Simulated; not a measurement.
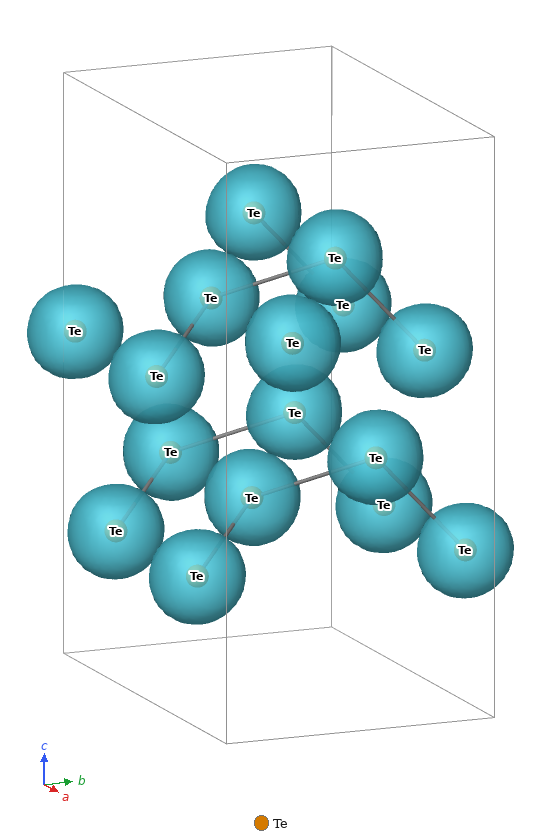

Te (slab). Isosurface of the valence charge density (pseudo) at 0.6 e/Å³ (cyan), seen slightly off an axis. Sticks mark near contacts.

Not relaxed (largest force component 0.5 eV/Å).

The calculation used DFT PBE+D3(BJ), scalar-relativistic, plane waves, PAW.

In a PAW calculation such maps are meaningful between the atoms, not at the nuclei.

### How is the density connected at this value?

At this value the density breaks into separate islands; it holds about 70 % of the electrons treated as valence. It bridges none of the near contacts. It is pinched off along the shortest Te–Te (2.91 Å) contacts. On the grid the lowest density along these lines, outside the cores, is 0.37 e/Å³ (Te–Te, 2.91 Å).

Cost: the PBE+D3(BJ) single point behind this (6 atoms in its input) took 89 s on one thread of Intel Xeon at 2.7 GHz, with a peak memory of 0.9 GiB. The host was shared, so the time is rough. The program was a development build.
